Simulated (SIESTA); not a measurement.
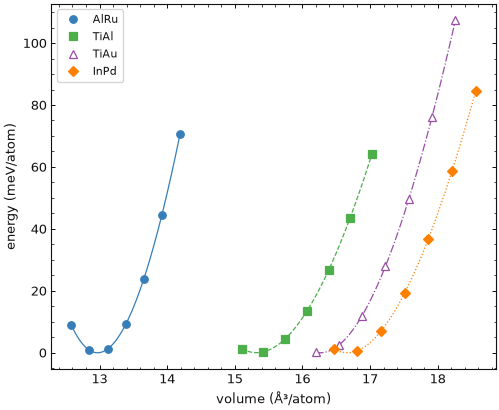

The figure shows the energy against volume, with one curve for each compound, for AlRu, InPd, TiAl and TiAu (all in space group Pm-3m (No. 221)).

Computed with SIESTA 5.4.2: DFT in numerical atomic orbitals with pseudopotentials, no spin polarisation; energies at scaled volumes of the given cell, shape and fractions fixed, counted from the fit's minimum, third-order Birch-Murnaghan fit. Level: LDA.

occupations Fermi–Dirac; smearing width 0.05 eV; potentials PseudoDojo 0.4 standard, converted to PSML, two zetas on semicore shells.

Settings that differ: AlRu: k mesh 9×9×9; TiAl: k mesh 8×8×8; TiAu: k mesh 8×8×8; InPd: k mesh 8×8×8.

The numbers behind the figure:

AlRu:
```csv
volume (Å³/atom),energy (meV/atom)
12.58,8.93
12.85,0.79
13.12,1.25
13.39,9.13
13.65,23.80
13.92,44.55
14.19,70.54
```

TiAl:
```csv
volume (Å³/atom),energy (meV/atom)
15.10,1.32
15.42,0.28
15.74,4.42
16.06,13.39
16.39,26.63
16.71,43.64
17.03,64.22
```

TiAu:
```csv
volume (Å³/atom),energy (meV/atom)
16.19,0
16.54,2
16.88,12
17.23,28
17.57,50
17.92,76
18.26,107
```

InPd:
```csv
volume (Å³/atom),energy (meV/atom)
16.46,1.24
16.81,0.65
17.16,7.01
17.51,19.36
17.86,36.85
18.21,58.84
18.56,84.63
```

Keep in mind: mulliken charges of long orbitals; short basis over semicore shells (TiAu); spin-orbit coupling left out, heavy elements (TiAu).

Cost: 4 timed runs behind this (LDA equation of state; inputs of 2 atoms) needed 7.1 to 16 min of wall time each, on one thread of Arm Neoverse V2. The hosts were shared with other jobs, which can slow a run.
